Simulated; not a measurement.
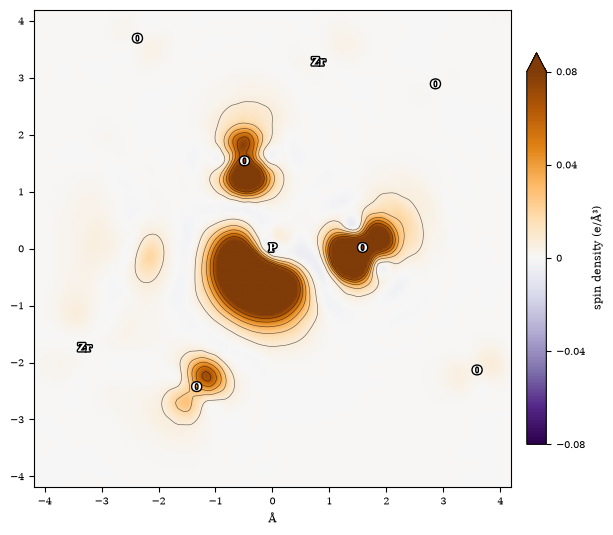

Figure 1: P on a zirconium site in ZrO2 (48-site supercell, relaxed). Spin density (up less down): a map on a plane through the defect site (centre) and two of its neighbours; periodic copies of the defect may show near the edges.

Host space group Pca2_1; k mesh 2×2×2, Gaussian smearing of 0.05 eV; spin-polarised. The P atom has relaxed 0.6 Å away from where it was put; distances are from its end position. Periodic copies of the defect are only 8.9 Å apart, so its states may overlap. The defect started at one place with small seeded moments; other sites and spin states weren't tried.

Method: DFT PBE, scalar-relativistic, plane waves, PAW.

In a PAW calculation such maps are meaningful between the atoms, not at the nuclei.

> How large is the moment, and where does it sit?

The supercell carries 1.0 μB.
The unpaired spin is localised: about 90 % of it stands above the even share that like atoms far from the site hold, and about 70 % lies on the four atoms within 1.7 Å of the site, out of 48. The largest shares are on the P atom at the site (40 %), one O atom 1.6 Å from the site (10 %), one O atom 2.5 Å from the site (10 %) and one O atom 1.6 Å from the site (10 %).
Shares are sums over atomic cells sized by the Bader volumes, so neighbours' cells catch the tails of the central atom's orbitals, and their own moments can be near zero or opposite.

Timing: 3 timed runs behind this (inputs of 48 atoms) needed 22 s to 13 min of wall time each, on 4 threads of Arm Neoverse N1. Launch command: `dft run input.yaml --threads 4 --pin off --max-ram 10240MiB --backend cpu --events-out ev --progress --plain --runs-dir out`. The hosts were shared, and the program was a development build.
